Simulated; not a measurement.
## Electronic structure of Na2S in real space

```
Na S
1.0
     6.52600    0.00000    0.00000
     0.00000    6.52600    0.00000
     0.00000    0.00000    6.52600
Na S
8 4
Direct
  0.25000 0.25000 0.25000
  0.75000 0.75000 0.25000
  0.75000 0.25000 0.75000
  0.25000 0.75000 0.75000
  0.75000 0.25000 0.25000
  0.25000 0.75000 0.25000
  0.25000 0.25000 0.75000
  0.75000 0.75000 0.75000
  0.00000 0.00000 0.00000
  0.50000 0.50000 0.00000
  0.50000 0.00000 0.50000
  0.00000 0.50000 0.50000
```

Space group Fm-3m.

Theory: DFT PBE, scalar-relativistic, plane waves, PAW.

In a PAW calculation such maps are meaningful between the atoms, not at the nuclei.

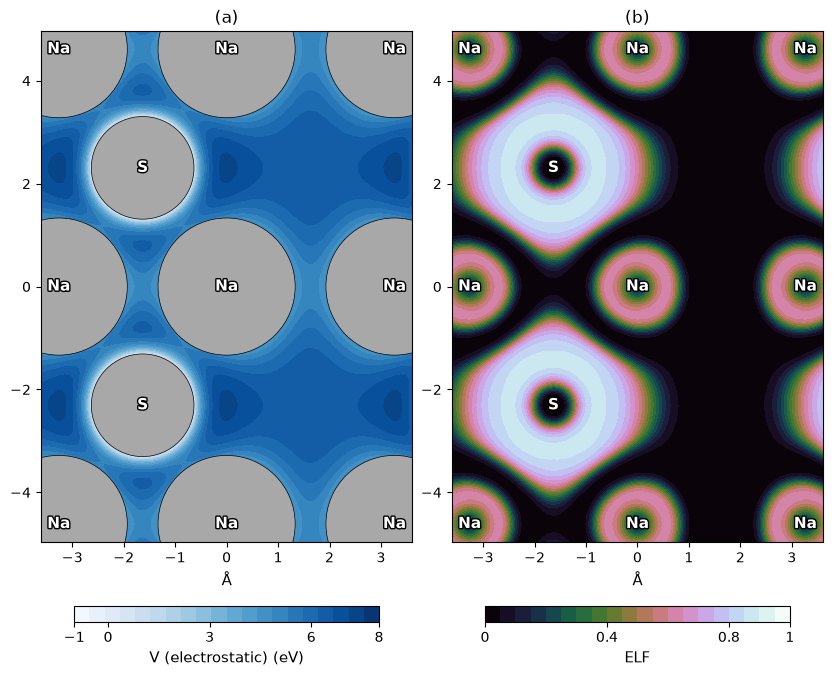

Figure 1. (a) electrostatic potential energy of an electron; (b) electron localisation function on the (011) plane of the conventional cell. Grey discs cover the atomic cores in the potential map.

**Interpret the plot.**

The section cuts through Na and S sites.
Na–S (2.83 Å): the ELF peaks at about 0.85 in the valence shell of S, 0.9 Å from its nucleus, and falls to about 0 next to Na (a largely ionic contact).
The features right at Na lie inside the PAW spheres, where the map follows smoothed inner orbitals and isn't to be read closely.
Outside the cores the potential energy rises away from the atoms and is highest about 1.6 Å from the nearest atoms; its zero is arbitrary.

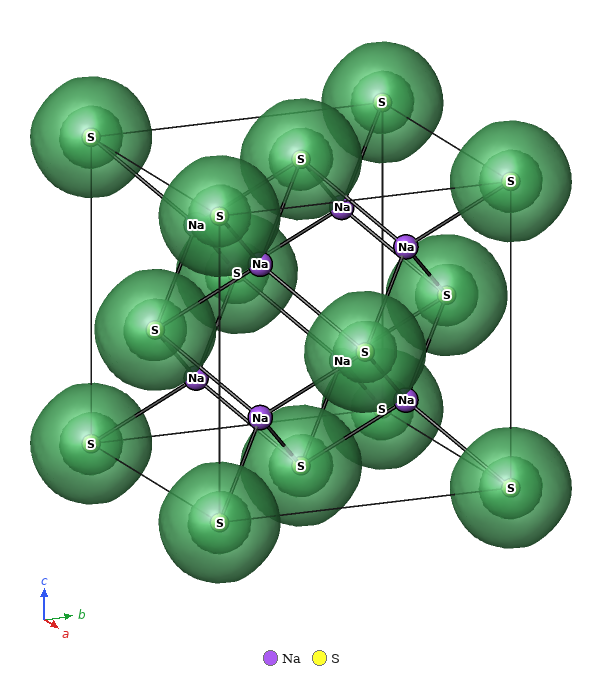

Figure 2. Isosurface of the ELF at 0.8 (green), seen slightly off an axis. Core shells and regions of very low density are left out. Sticks mark near contacts.

**Identify the bonds, lone pairs and shells in this picture.**

At this value the surface marks out four regions wrapped around S (the valence shell of each), counted in one cell of 12 atoms. Regions shared between cells count once.

**Metal or insulator at this level of theory?**

It is gapped, with a Kohn–Sham gap of 2.5 eV at the computed k-points (the band edges may lie off the mesh, which would make the gap smaller).

Cost: a run of the PBE single point behind this (3 atoms in its input) needed 1.3 s of wall time on one thread of virtual AMD Turin (Zen 5), with a peak memory of 0.36 GiB. Command: `dft run input.yaml --threads 1 --pin off --max-ram 2560MiB --backend cpu --events-out ev --progress --plain --runs-dir out`. The host was shared, so the time is rough. The program was a development build.
